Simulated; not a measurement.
# Mending a single-point calculation on TiAl

System: TiAl (P-6m2, 2 atoms in the cell).
Method of the first run: DFT, PBEsol, plane waves, PAW.

The structure derives from a Materials Project entry. Text and figures count atoms from 1; the logs count them from 0 in places.

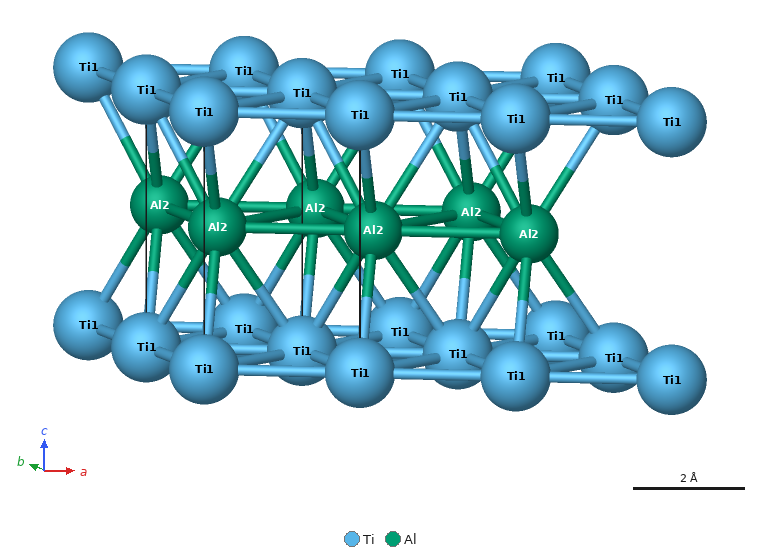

**Figure 1.** The structure (ball-and-stick view of the cell of the calculation, repeated 3 × 2 × 1, seen slightly off an axis; atoms are numbered from 1 in the order of the input).

### Input file, the first run
```yaml
crystal:
  lattice:
    - [2.8478212843, 0.0, 0.0]
    - [-1.4239106421, 2.4662855776, 0.0]
    - [0.0, 0.0, 4.7123436356]
  atoms:
    - { symbol: TIx, position: [0.0, 0.0, 0.0] }
    - { symbol: Al, position: [0.3333333333, 0.6666666667, 0.5] }
basis:
  ecutwfc: 420
kpoints:
  mp_grid: { grid: [24, 24, 14] }
hamiltonian:
  xc: pbesol
scf:
  occupations: { method: gaussian, width: 0.15 }
  max_iter: 80
output:
  forces: true
  eigenvalues: true
  stress: true
```

Launched with:
```bash
dft run input.yaml --threads 1 --pin off --max-ram 2560MiB --backend cpu --events-out ev --progress --plain --runs-dir out
```

Hardware: 1 thread of Arm Neoverse V2, 24 GiB of memory available, shared host.

### Output (the first run)
```
Error: YAML parse error: error: line 7 column 17: `TIx` is not an element symbol (H … Og, case-exact)
 --> <input>:7:17
  |
5 |     - [0.0, 0.0, 4.7123436356]
6 |   atoms:
7 |     - { symbol: TIx, position: [0.0, 0.0, 0.0] }
  |                 ^ `TIx` is not an element symbol (H … Og, case-exact)
8 |     - { symbol: Al, position: [0.3333333333, 0.6666666667, 0.5] }
9 | basis:
  |
```

**What went wrong, and how is the input to be mended?**

The input was spoiled on purpose: an unknown element (`crystal.atoms[0].symbol`). The program refused the input: “YAML parse error: error: line 7 column 17: `TIx` is not an element symbol (H … Og, case-exact) --> <input>:7:17 | 5 | - [0.0, 0.0, 4.7123436356] 6 | atoms: 7 | - { symbol: TIx, position: [0.0, 0.0, 0.0] } | ^ `TIx` is not an element symbol (H … Og, case-exact) 8 | - { symbol: Al, position: [0.3333333333, 0.6666666667, …”

A run of the same system that converges differs from this input as follows (lines with − go, lines with + come):
```diff
-    - { symbol: TIx, position: [0.0, 0.0, 0.0] }
+    - { symbol: Ti, position: [0.0, 0.0, 0.0] }
-  max_iter: 80
```

### Output, shortened to warnings, some set-up lines, iterations and results (the second run)
```
Basis set: ecut = 420 eV, 651 PW (Γ), exchange–correlation on 40×40×64 points (8 copies of the dense FFT grid, shifted against one another)
Symmetry: 12 space group operations
k-points: 488 of 8064 (time reversal used)
Initial density: superposition of atomic densities (neutral atoms: chi_scale 0, normalization atom), corrected by the library's trained network
[...]
SCF iter   1: F=—  HF=-2998.960175 eV  |F-HF|=—  |Δ(HF+E_count)|=         —  Δρ=9.04e-3  dr2=3.84e-2  ethr=1.77e-3  ⟨swp⟩=5.0  Hψ=29465  notcnv=0
SCF iter   2: F=—  HF=-2998.955760 eV  |F-HF|=—  |Δ(HF+E_count)|=   4.41e-3  Δρ=5.58e-3  dr2=1.80e-2  ethr=2.56e-4  ⟨swp⟩=1.0  Hψ=9760  notcnv=0
SCF iter   3: F=—  HF=-2998.952877 eV  |F-HF|=—  |Δ(HF+E_count)|=   2.88e-3  Δρ=1.07e-3  dr2=9.11e-4  ethr=1.20e-4  ⟨swp⟩=2.0  Hψ=6569  notcnv=0
SCF iter   4: F=—  HF=-2998.952648 eV  |F-HF|=—  |Δ(HF+E_count)|=   2.29e-4  Δρ=2.60e-4  dr2=1.15e-5  ethr=6.07e-6  ⟨swp⟩=2.2  Hψ=7727  notcnv=0
SCF iter   5: F=—  HF=-2998.952621 eV  |F-HF|=—  |Δ(HF+E_count)|=   2.69e-5  Δρ=3.44e-5  dr2=4.05e-7  ethr=7.65e-8  ⟨swp⟩=2.6  Hψ=9243  notcnv=0
SCF iter   6: F=-2998.952621 eV  HF=-2998.952621 eV  |F-HF|=4.34e-9  |Δ(HF+E_count)|=   3.01e-8  Δρ=4.53e-6  dr2=7.33e-9  ethr=6.67e-10  ⟨swp⟩=5.3  Hψ=24640  notcnv=0
SCF 1 converged in 6 iterations: F = -2998.952621 eV  dr2 = 7.33e-9
SCF converged after 6 iterations
Free energy (F): -2998.952621 eV
Harris-Foulkes:  -2998.952621 eV  (|F-HF|=4.34e-9)
Internal energy: -2998.924230 eV  (E = F + TS)
E sigma→0 (E₀):  -2998.938426 eV
Entropy (-TS):   -0.028392 eV (-14.196 meV/atom)
Fermi energy:    10.460223 eV
--- Per-component energies (eV) ---
  E_band       = -168.422808
  E_kinetic    = 295.500442
  E_local      = -1161.838700  (includes V_loc(G=0)·N_el)
  E_nonlocal   = 19.957558
  E_hartree    = 501.565808
  E_xc         = -136.307157
  E_vxc        = -150.921415  (∫ρ·V_xc dr)
  E_paw        = -1477.377106  (= ΣΔE_a)
  E_vpaw       = -174.249332  (= ΣTr[D̂ρ^β])
  E_aug_tail   = 0.000108  (compensation charges beyond the density's cutoff)
  E_ewald      = -1040.583706
  E_core_change = 0.158523  (= ΣΔE_core)
  E_smearing   = -0.028392  (= −TS)
  E_closure    = 0.000000  (closes the sum)
  Σ components = -2998.952621   (vs F -2998.952621, Δ=0.00e0)
--- Forces (eV/Å), atoms counted from 1 ---
  atom   1  Ti    -0.00000000     0.00000000     0.00000000
  atom   2  Al     0.00000000     0.00000000     0.00000000
  max |Σ_I F_I| component: 1.94e-17 eV/Å
--- Stress (GPa, compression-positive) ---
       -1.182651      -0.000000      -0.000000
       -0.000000      -1.182651      -0.000000
       -0.000000      -0.000000      -4.616842
  P = ⅓ Tr σ = -2.3274 GPa (-23.274 kbar)
```

### The two runs side by side

| quantity | the first run | the second run |
| --- | --- | --- |
| outcome | refused | converged |
| free energy per atom (eV) | – | −1499.4763 |
| gap on the mesh (eV) | – | 0.00 |
| pressure (GPa) | – | −2.33 |
| volume per atom (Å³) | – | 16.55 |
| largest force (eV/Å) | – | 0.000 |
| SCF iterations | – | 6 |
| irreducible k-points | – | 488 |
| plane waves at Γ | – | 651 |
